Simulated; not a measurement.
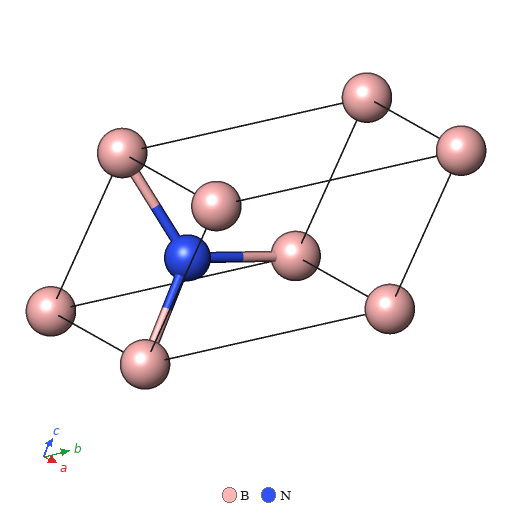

System: interstitial (added Cu) in BN. The picture shows the cell.

Starting cell:
```yaml
crystal:
  lattice:
    - [1.25310, 0.72350, 3.29490]
    - [-1.25310, 0.72350, 3.29490]
    - [0.00000, -1.44690, 3.29490]
  atoms:
    - { symbol: B, position: [0.99970, 0.99970, 0.99970] }
    - { symbol: N, position: [0.33270, 0.33270, 0.33270] }
```

Computed with an electronic-structure code: charge states of a point defect in a periodic supercell, each relaxed, energies over the elements' standard states with the Fermi level at the host's valence band top, point-charge and potential alignment terms added, no band filling term, levels over that top; plane waves with PAW datasets; energies extrapolated to zero smearing. Level: PBE with D3(BJ), allowed.

- host atoms in supercell: 48
- wave cutoff: 420 eV
- k mesh: 2×2×2
- occupations: Gaussian
- smearing width: 0.01 eV
- k shift: (0.5, 0.5, 0.5) (mesh steps)
- start displacement: 0 Å
- defect kind: interstitial
- added element: Cu
- defect place: (0.1875, 0.5, 0.8125) (fraction of the host cell vector)
- host gap: 4.161 eV
- static dielectric xx yy zz: (6.6, 6.6, 3.09)

Predict the formation energy of each charge state against the Fermi level.

The stable charge changes at 3.35 eV (+1/0) above the valence band top. Of the charges run, the lowest is +1 at the valence band top, +1 at mid-gap and 0 at the conduction band bottom, 4.16 eV higher. With the Fermi level at mid-gap the formation energy is 3.4 eV against the elements' standard states.

```
charge  formation energy with the Fermi level at the valence band top (eV)
    +1                                                                1.29
     0                                                                4.64
```

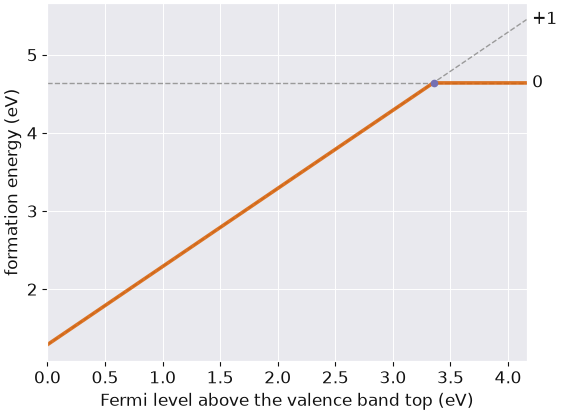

The thick line follows the lowest charge state; the axis spans the host's computed gap.

Note: a crossing between the sampled k points may be missed; charged cell in a neutralising background; coarse k mesh; small supercell; starting moments lost; symmetry that the supercell leaves at the site kept.

Wall time of the runs: PBE+D3(BJ) single point (48 atoms), 15 s; PBE+D3(BJ) relaxation (2 runs, 49 atoms), 8.1 to 13 min each. They ran on 4 threads of Arm Neoverse V1. Launch command: `dft run input.yaml --threads 4 --pin off --max-ram 6144MiB --backend cpu --events-out ev --progress --plain --runs-dir out`. This isn't a like-for-like benchmark. The machines were shared, and the program was a development build.
